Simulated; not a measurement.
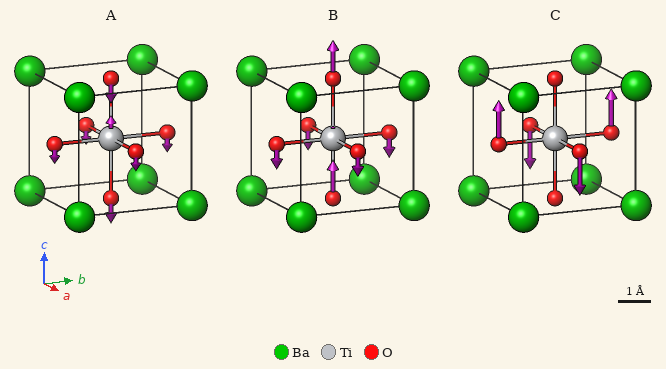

Modes of crystalline BaTiO$_{3}$ relaxed at 8 GPa, space group Pm-3m (No. 221), at the zone centre (one member of each degenerate set). Displacements are drawn as purple arrows; their common scale and sign are arbitrary. The picture is a ball-and-stick view of the conventional cell, seen slightly off an axis. Lengths and directions refer to the drawn axes. Only the shorter bonds are drawn.

Computed with DFT PBE+U, scalar-relativistic, plane waves, PAW.

Frequencies are those without the non-analytic (LO–TO) term.

Q: Which are infrared-active and which Raman-active?

A: A is T₁u, infrared-active by symmetry (86 cm⁻¹). B is T₁u, infrared-active by symmetry (483 cm⁻¹). C is T₂u, silent by symmetry (neither infrared- nor Raman-active) (285 cm⁻¹). The crystal has a centre of inversion, so no mode is both.

The PBE+U phonon run behind this took 8.6 min (wall time) on 2 threads of Arm Neoverse V1, with a peak memory of 2.2 GiB. The host was shared, and the program was a development build.
